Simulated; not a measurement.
Start from this file.

```
CELL_PARAMETERS angstrom
3.07484 0.00533 0.00762
-1.53281 2.67821 0.00243
0.01251 0.01183 5.01816
ATOMIC_POSITIONS crystal
Si 0.27832 0.61699 0.99047
Si 0.66133 0.27832 0.50182
C 0.29435 0.62947 0.42749
C 0.61213 0.24012 0.85022
```

> Summarise the structure in words.

It has the composition SiC. Symmetry: P1 (translations only). It is a distorted form of a primitive hexagonal structure, space group P6_3mc (No. 186) within 0.60 Å: wurtzite. The cell has 4 atoms, namely 2 Si, 2 C.

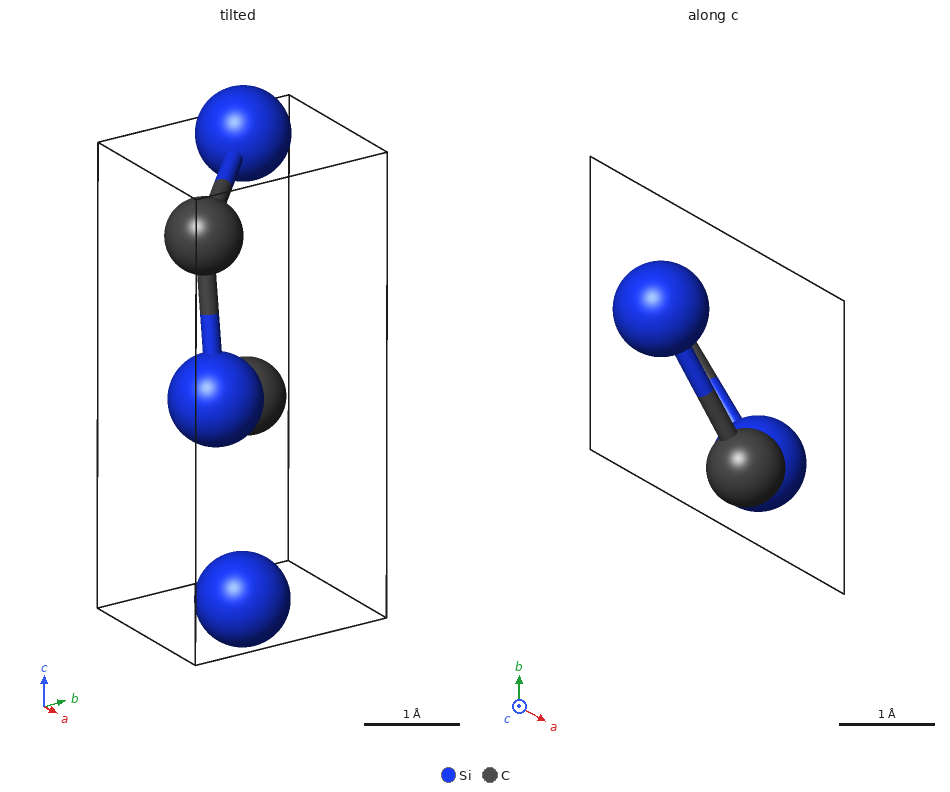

The crystal in a ball-and-stick representation, seen slightly off an axis and along the c axis. The box is the unit cell; atoms on or close to its faces, edges and corners are drawn wherever they repeat. Colours: silicon blue, carbon dark grey.

Provenance: a structure as deposited in the Crystallography Open Database. The cell was then strained or its atoms displaced on purpose. It went into a calculation with the program.

At this level of theory the run's own cell isn't at rest (compressed, at 13 GPa and force components up to 5.2 eV/Å), so its distances can differ from those at equilibrium, the more so the softer the solid.

The PBE single point behind this (4 atoms in its input) took 4.9 s (wall time) on 2 threads of Intel Xeon 6975P-C (Granite Rapids), with a peak memory of 0.58 GiB. Launch command: `dft run input.yaml --threads 2 --pin off --max-ram 5120MiB --backend cpu --events-out ev --progress --plain --runs-dir out`. The host was shared, and the program was a development build.
